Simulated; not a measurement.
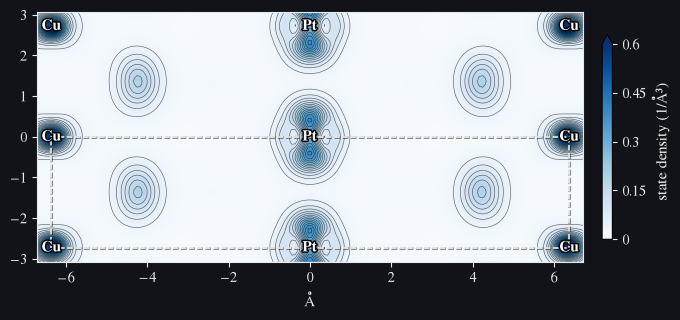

Figure. CuPt. Density of the Kohn–Sham states from −0.25 to +0.25 eV about the Fermi level (the states at the Fermi level), scaled to one electron a cell: a map on the (11̄0) plane of the conventional cell.

Space group R-3m; the calculation finds a residual pressure of about 5 GPa at this fixed cell. Spin-orbit coupling, left out here, splits and shifts the levels of such heavy elements, by tenths of an eV up to several eV. The cell comes from a database of computed structures, not from a measurement.

Theory: DFT PBE, scalar-relativistic, plane waves, PAW.

Core electrons are frozen (PAW), so the fields are smoothed inside the atomic spheres.

What is the character of these states?

Projected on a minimal set of atomic orbitals (Löwdin), they are Pt 5d (70 %), Cu 3d (15 %) and Cu 4s (10 %).
- In space (atomic cells sized by Bader volumes) the density divides as Pt about 80 % and Cu about 20 %.
- It nearly vanishes midway along the shortest Cu–Cu contact.

Cost of the run: 41 s on 1 thread of Arm Neoverse N1 (shared host), peak memory 0.67 GiB.
